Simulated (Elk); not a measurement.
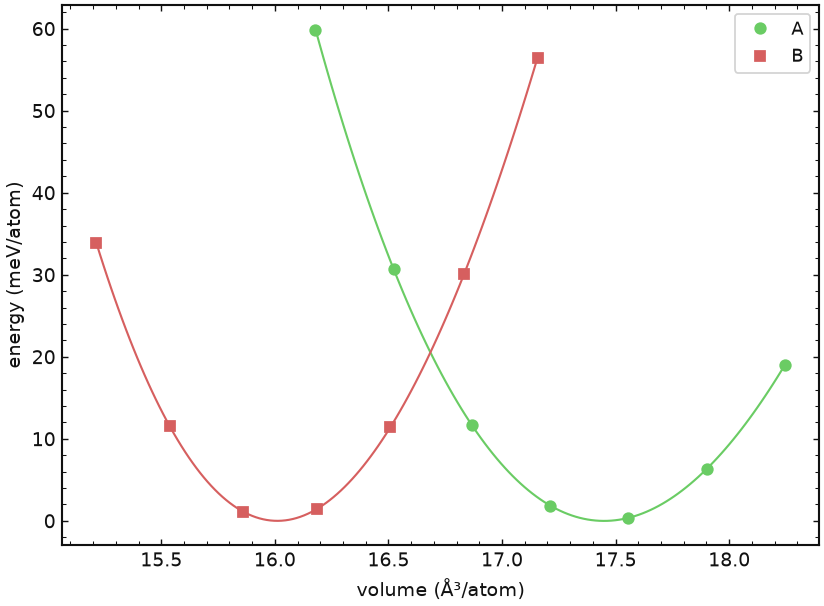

The figure compares two calculations of the energy against volume, each curve from its own zero. The first is for TaRu, space group Pm-3m (No. 221).

The cell holds 2 atoms.

Calculation (Elk 11.2.3 (patched build)): all-electron LAPW DFT, no spin polarisation; energies at scaled volumes of the given cell, shape and fractions fixed, counted from the fit's minimum, third-order Birch-Murnaghan fit. Level: PBE.

k mesh 8×8×8; occupations Fermi–Dirac; smearing width 0.05 eV; potentials APW+lo converged; program settings rgkmax 10.

In the second, Ta is replaced by Zr on all its sites, which gives ZrRu in the same structure.

**Which of A and B is the second calculation, and what did the change do?**

A. The equilibrium volume rises from 16.01 to 17.45 Å³/atom (+9.0 %) and the bulk modulus falls from 250 to 182 GPa (−27 %).

V0 and the bulk modulus come from third-order Birch–Murnaghan fits.

Of two timed runs behind this (PBE single point; inputs of 2 atoms), the shorter took 72 s of wall time and the longer 3 min, on 4 threads of AMD EPYC 9R45 (Zen 5) or Arm Neoverse V2. Launch command: `OMP_NUM_THREADS=4 elk`. The hosts were shared with other jobs.
